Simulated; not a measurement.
# Ta2N: 5 runs along one coordinate

System: Ta2N (P-3m1, 3 atoms in the cell).
Method: Kohn-Sham DFT of a periodic cell, PBEsol, all-electron LAPW, scalar-relativistic, no spin polarisation.

The 5 runs differ only in the geometry, by a strain of the cell at fixed fractional positions. Against run 3, the strain is εxx = η and εyy = η. The structure derives from a Materials Project entry.

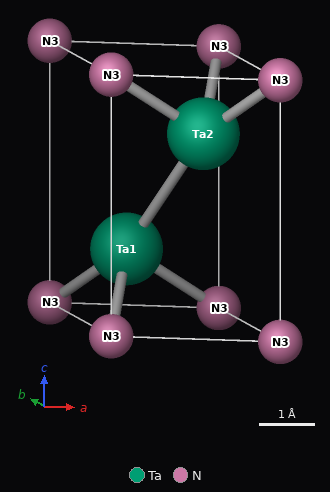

Figure 1. The structure of run 3 (ball-and-stick view of the cell of the calculation, seen slightly off an axis; atoms are numbered from 1 in the order of the input). An atom can appear more than once, as a periodic image.

### Input of run 3
```yaml
crystal:
  lattice:
    - [3.112861506, 0.0, 0.0]
    - [-1.556430753, 2.6958171426, 0.0]
    - [0.0, 0.0, 4.869841]
  atoms:
    - { symbol: Ta, position: [0.3333333333, 0.6666666667, 0.254711] }
    - { symbol: Ta, position: [0.6666666667, 0.3333333333, 0.745289] }
    - { symbol: "N", position: [0.0, 0.0, 0.0] }
kpoints:
  mp_grid: { grid: [10, 10, 6] }
  band_path:
    path:
      - [0.0, 0.0, 0.0]
      - [0.5, 0.0, 0.0]
      - [0.3333333333, 0.3333333333, 0.0]
      - [0.0, 0.0, 0.0]
      - [0.0, 0.0, 0.5]
      - [0.5, 0.0, 0.5]
      - [0.3333333333, 0.3333333333, 0.5]
      - [0.0, 0.0, 0.5]
    npoints: 6
scf:
  occupations: { method: fermi_dirac, width: 0.05 }
hamiltonian:
  xc: pbesol
  pseudopotentials: { kind: all_electron, lapw: { basis_error: 0.002 } }
output:
  forces: true
  stress: true
  eigenvalues: true
```

Command:
```bash
dft run input.yaml --threads 2 --pin off --max-ram 8192MiB --backend cpu --events-out ev --progress --plain --runs-dir out
```

Lattice vectors (Å) and fractional positions of run 3:
```
   3.112862    0.000000    0.000000
  -1.556431    2.695817    0.000000
   0.000000    0.000000    4.869841
Ta  0.333333  0.666667  0.254711
Ta  0.666667  0.333333  0.745289
N   0.000000  0.000000  0.000000
```

Run 2 differs from it as follows:
```diff
-    - [3.112861506, 0.0, 0.0]
-    - [-1.556430753, 2.6958171426, 0.0]
+    - [3.0506042759, 0.0, 0.0]
+    - [-1.5253021379, 2.6419007997, 0.0]
```

### Results, with one run withheld

```csv
run,strain parameter η (%),"free energy per atom, from the lowest run given (meV)",pressure (GPa)
1,−4.0000,25.97,16.45
2,−2.0000,?,?
3,0.0000,0.00,−9.07
4,2.0000,50.26,−18.37
5,4.0000,134.37,−25.86
```

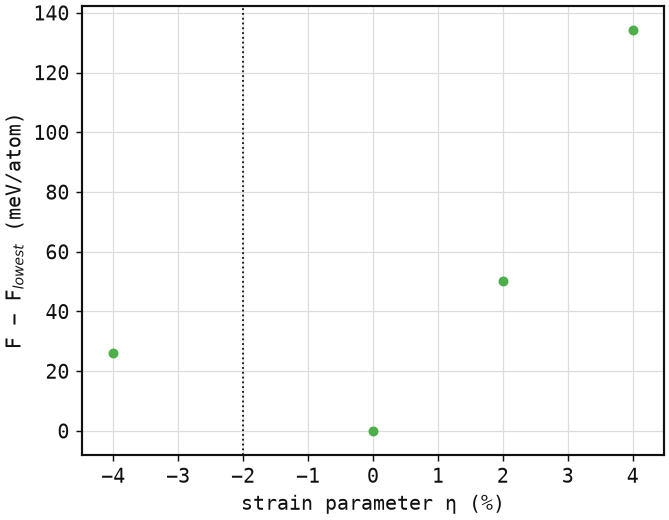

Figure 2. Free energy per atom of the runs given; the dotted line marks run 2.

Estimate the energy of run 2 from the others.

A quadratic polynomial in the coordinate, fitted to the 4 runs given, misses them by at most 1.81 meV per atom. With x = η − 0.5000, it reads F = 9.427 + 18.603 x + 4.9398 x² (meV per atom). At run 2 it gives −6.21 meV per atom, and the run itself gives −10.81. The fit has its minimum at η = −1.3830 %.

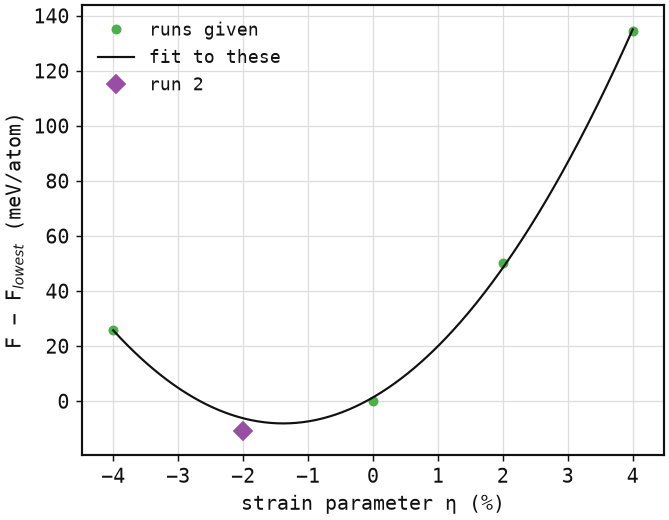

Figure 3. The fit and the withheld run.

### Output, shortened to warnings, some set-up lines, iterations and results (run 2)
```
Basis set: ecut = 347.305938357059 eV, 579 PW (Γ), exchange–correlation at level 2
Symmetry: 12 space group operations
k-points: 72 of 600
Initial density: superposition of atomic densities (chi_scale 0.1, normalization cell, long waves kept (reshape's long-wave potential 0.09 eV rms))
[...]
SCF iter   1: F=—  HF=-850375.779535 eV  |F-HF|=—  |Δ(HF+E_count)|=         —  Δρ=9.24e-2  dr2=4.00e0  ethr=4.30e-3  ⟨swp⟩=2.0  Hψ=25066  notcnv=0
SCF iter   2: F=—  HF=-850374.280383 eV  |F-HF|=—  |Δ(HF+E_count)|=    1.50e0  Δρ=2.53e-2  dr2=2.74e-1  ethr=2.95e-4  ⟨swp⟩=2.0  Hψ=20083  notcnv=0
SCF iter   3: F=—  HF=-850374.224957 eV  |F-HF|=—  |Δ(HF+E_count)|=   5.54e-2  Δρ=2.51e-2  dr2=2.99e-1  ethr=2.95e-4  ⟨swp⟩=2.0  Hψ=12631  notcnv=0
SCF iter   4: F=—  HF=-850374.219058 eV  |F-HF|=—  |Δ(HF+E_count)|=         —  Δρ=1.01e-2  dr2=5.08e-2  ethr=2.95e-4  ⟨swp⟩=2.0  Hψ=11763  notcnv=0
SCF iter   5: F=—  HF=-850374.164524 eV  |F-HF|=—  |Δ(HF+E_count)|=   5.45e-2  Δρ=3.70e-3  dr2=6.58e-3  ethr=5.46e-5  ⟨swp⟩=2.0  Hψ=12117  notcnv=0
SCF iter   6: F=—  HF=-850374.164693 eV  |F-HF|=—  |Δ(HF+E_count)|=   1.69e-4  Δρ=1.39e-3  dr2=9.68e-4  ethr=7.07e-6  ⟨swp⟩=2.0  Hψ=12089  notcnv=0
SCF iter   7: F=—  HF=-850374.164638 eV  |F-HF|=—  |Δ(HF+E_count)|=   5.48e-5  Δρ=4.57e-4  dr2=9.37e-5  ethr=1.04e-6  ⟨swp⟩=2.0  Hψ=12089  notcnv=0
SCF iter   8: F=—  HF=-850374.164612 eV  |F-HF|=—  |Δ(HF+E_count)|=   2.67e-5  Δρ=9.29e-5  dr2=5.77e-6  ethr=1.01e-7  ⟨swp⟩=2.0  Hψ=12089  notcnv=0
SCF iter   9: F=—  HF=-850374.164610 eV  |F-HF|=—  |Δ(HF+E_count)|=   1.68e-6  Δρ=5.68e-5  dr2=1.81e-6  ethr=6.20e-9  ⟨swp⟩=2.0  Hψ=12089  notcnv=0
SCF iter  10: F=—  HF=-850374.164610 eV  |F-HF|=—  |Δ(HF+E_count)|=   2.44e-7  Δρ=1.70e-5  dr2=1.32e-7  ethr=1.94e-9  ⟨swp⟩=2.1  Hψ=12099  notcnv=0
SCF iter  11: F=-850374.164610 eV  HF=-850374.164610 eV  |F-HF|=7.68e-9  |Δ(HF+E_count)|=   1.82e-7  Δρ=4.59e-6  dr2=9.10e-9  ethr=1.42e-10  ⟨swp⟩=2.0  Hψ=12089  notcnv=0
SCF 1 converged in 11 iterations: F = -850374.164610 eV  dr2 = 9.10e-9
NSCF: frozen V_eff on 43 k-points
SCF converged after 11 iterations
Free energy (F): -850374.164610 eV
Harris-Foulkes:  -850374.164610 eV  (|F-HF|=7.68e-9)
Internal energy: -850374.153180 eV  (E = F + TS)
E sigma→0 (E₀):  -850374.158895 eV
Entropy (-TS):   -0.011429 eV (-3.810 meV/atom)
Fermi energy:    25.973515 eV
--- Per-component energies (eV) ---
  E_band       = -8777.988671
  E_kinetic    = 948990.676658
  E_xc         = -17177.212575
  E_electrostatic = -1782187.617264  (all electrons and nuclei)
  E_smearing   = -0.011429  (= −TS)
  E_closure    = 0.000000  (closes the sum)
  E_atoms      = -850341.811161  (free atoms, spherical and without spin; not in F)
  Σ components = -850374.164610   (vs F -850374.164610, Δ=0.00e0)
  Basis errors (estimates in eV, not in F): energy 7.4e-4 per atom: plane waves 6.6e-4 (3.7e-4 summed), levels above the bands 5.0e-92, relativity 4.9e-8, radial functions 8.0e-5, core shells 9.3e-7; eigenvalues (radial functions only) 5.3e-6; not estimated: angular momenta, meshes, grids; target …
--- Forces (eV/Å), atoms counted from 1 ---
  atom   1  Ta    -0.00000000     0.00000000     0.08335782
  atom   2  Ta     0.00000000    -0.00000000    -0.08335782
  atom   3  N     -0.00000000     0.00000000     0.00000000
  max |Σ_I F_I| component: 4.63e-17 eV/Å
--- Stress (GPa, compression-positive) ---
        3.456765      -0.000000      -0.000000
       -0.000000       3.456765      -0.000000
       -0.000000      -0.000000       0.271916
  P = ⅓ Tr σ = 2.3951 GPa (23.951 kbar)
```

Notes: Spin–orbit coupling is left out, which matters for Ta. The cell holds an odd number of electrons but the run has no spin polarisation.

Time and hardware: 5 timed runs behind this (PBEsol band structure; inputs of 3 atoms) needed 28 to 32 s of wall time each (median 30 s), on 2 threads of AMD EPYC 7R43 (Zen 3). The hosts were shared, and the program was a development build.
